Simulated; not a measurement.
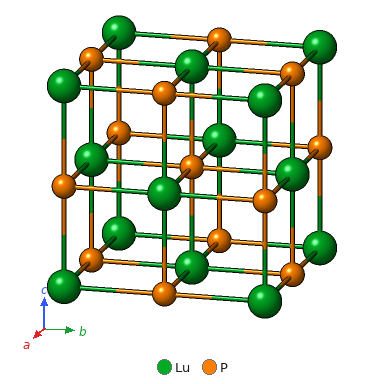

System: LuP, space group Fm-3m (No. 225). The picture shows the conventional cell.

Structure:
```
CELL_PARAMETERS angstrom
0.00000 2.76186 2.76186
2.76186 0.00000 2.76186
2.76186 2.76186 0.00000
ATOMIC_POSITIONS crystal
Lu 0.00000 0.00000 0.00000
P 0.50000 0.50000 0.50000
```

Input of one of the runs behind the figure:
```
crystal:
  lattice:
    - [0.0, 2.7618574834, 2.7618574834]
    - [2.7618574834, 0.0, 2.7618574834]
    - [2.7618574834, 2.7618574834, 0.0]
  atoms:
    - { symbol: Lu, position: [0.0, 0.0, 0.0] }
    - { symbol: P, position: [0.5, 0.5, 0.5] }
kpoints:
  mp_grid: { grid: [11, 11, 11] }
  band_path:
    path:
      - [0.0, 0.0, 0.0]
      - [0.5, 0.0, 0.5]
      - [0.625, 0.25, 0.625]
      - [0.375, 0.375, 0.75]
      - [0.0, 0.0, 0.0]
      - [0.5, 0.5, 0.5]
      - [0.5, 0.25, 0.75]
      - [0.5, 0.0, 0.5]
    npoints: 14
scf:
  occupations: { method: fermi_dirac, width: 0.03 }
hamiltonian:
  xc: lda
  pseudopotentials: { kind: all_electron, lapw: { basis_error: 0.0005 } }
output:
  forces: true
  stress: true
  eigenvalues: true
  populations: true
  dos: { projected: true, de: 0.2, e_range: [-14, 8] }
```

Launched with:
```bash
dft run input.yaml --threads 1 --pin off --max-ram 2048MiB --backend cpu --events-out ev --progress --plain --runs-dir out
```

How it was computed, with an electronic-structure code: periodic Kohn-Sham DFT of a crystal at fixed atoms, scaled to the stated factor times the given cell; pressure positive in compression, energy less spherical unpolarised free atoms. Level: LDA.

method all-electron LAPW; relativity scalar; k mesh 11×11×11; occupations Fermi–Dirac; smearing width 0.03 eV; basis error target 0.5 (meV/atom); nucleus Gaussian.

V(given) is 21.07 Å³/atom.

Describe the result: the energy less free atoms and pressure against V/V(given). The V/V(given) takes the values 0.96, 0.98, 1.00, 1.02, 1.04.

The energy less free atoms rises from −7.1966 eV/atom at V/V(given) 0.96 to −7.1301 eV/atom at 1.04. The pressure falls from −3.111 GPa at V/V(given) 0.96 to −9.133 GPa at 1.04.

```csv
V/V(given),energy less free atoms (eV/atom),pressure (GPa)
0.96,-7.1966,-3.111
0.98,-7.1861,-4.851
1.00,-7.1712,-6.422
1.02,-7.1525,-7.844
1.04,-7.1301,-9.133
```

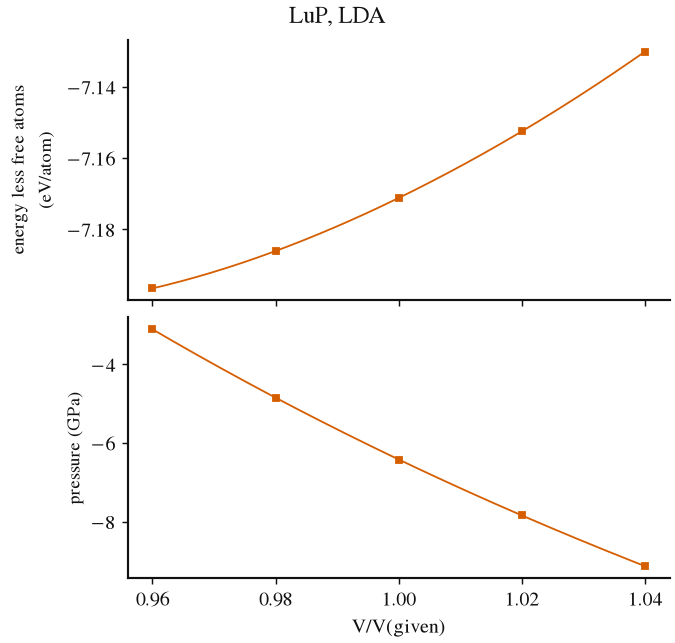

Caveats: no spin-orbit coupling on heavy atoms; the volumes run don't bracket the minimum of the energy, so any equilibrium value is extrapolated.

Time and hardware: 5 timed runs behind this (inputs of 2 atoms) took 11 to 19 s of wall time each (median 11 s), on one thread of Arm Neoverse V2. The hosts were shared, and the program was a development build.
